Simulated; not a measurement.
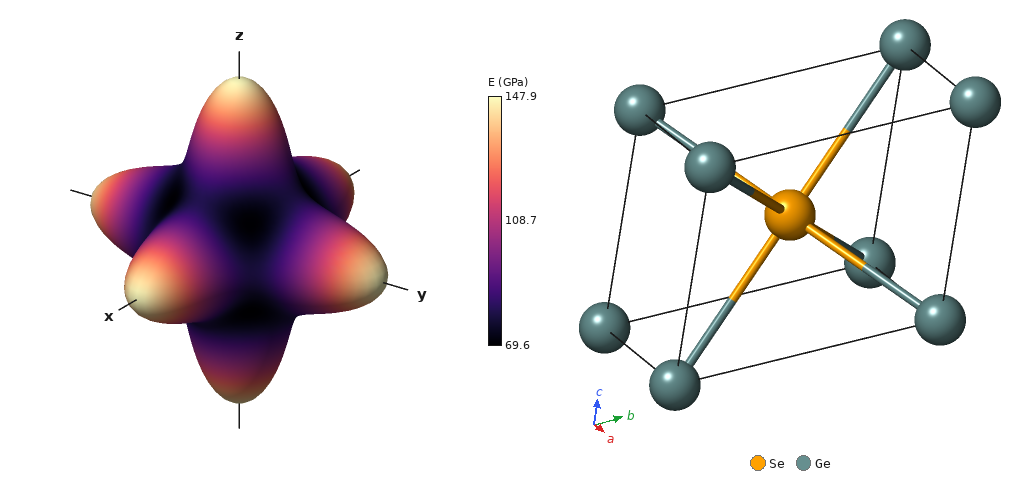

Plotted: Young's modulus as a surface whose radius and colour give its value in each direction for GeSe, space group Fm-3m (No. 225). The cell is drawn beside the plot.

Starting cell:
```xyz
2
Lattice="0.0000 2.8085 2.8085 2.8085 0.0000 2.8085 2.8085 2.8085 0.0000" Properties=species:S:1:pos:R:3 pbc="T T T"
Se    2.8085    2.8085    2.8085
Ge    0.0000    0.0000    0.0000
```

How it was computed, with an electronic-structure code: plane-wave DFT, no spin polarisation; elastic constants in Voigt order on the axes of the given cell. Level: PBEsol with D3(BJ).

- k mesh: 6×6×6
- occupations: fixed
- potentials: built-in PAW earlier set
- wave cutoff: 820 eV
- density cutoff: 3280 eV
- program settings: xc grid level 2, xc grid task forces

Between which limits does E lie over all directions?

Over all directions E runs from 70 to 148 GPa, a ratio of 2.1.

What is E along the Cartesian axes and along their diagonal?

E is 148 GPa along x, y and z alike, and 70 GPa along the body diagonal x + y + z.

Limits of the calculation: cell stressed by over 3 GPa.

The computed values:

Stiffness matrix C (GPa), Voigt order:
```
       xx     yy     zz    yz    xz    xy
xx  148.7    8.1    8.1   0.0   0.0   0.0
yy    8.1  148.7    8.1   0.0   0.0   0.0
zz    8.1    8.1  148.7   0.0   0.0   0.0
yz    0.0    0.0    0.0  27.0   0.0   0.0
xz    0.0    0.0    0.0   0.0  27.0   0.0
xy    0.0    0.0    0.0   0.0   0.0  27.0
```

The PBEsol+D3(BJ) elastic-constant run behind this (2 atoms in its input) needed 17 s (wall time) on one thread of AMD EPYC 7B13 (Zen 3), with a peak memory of 0.54 GiB. Command: `dft run input.yaml --threads 1 --pin off --max-ram 2560MiB --backend cpu --events-out ev --progress --plain --runs-dir out`. The host was shared, and the program was a development build.
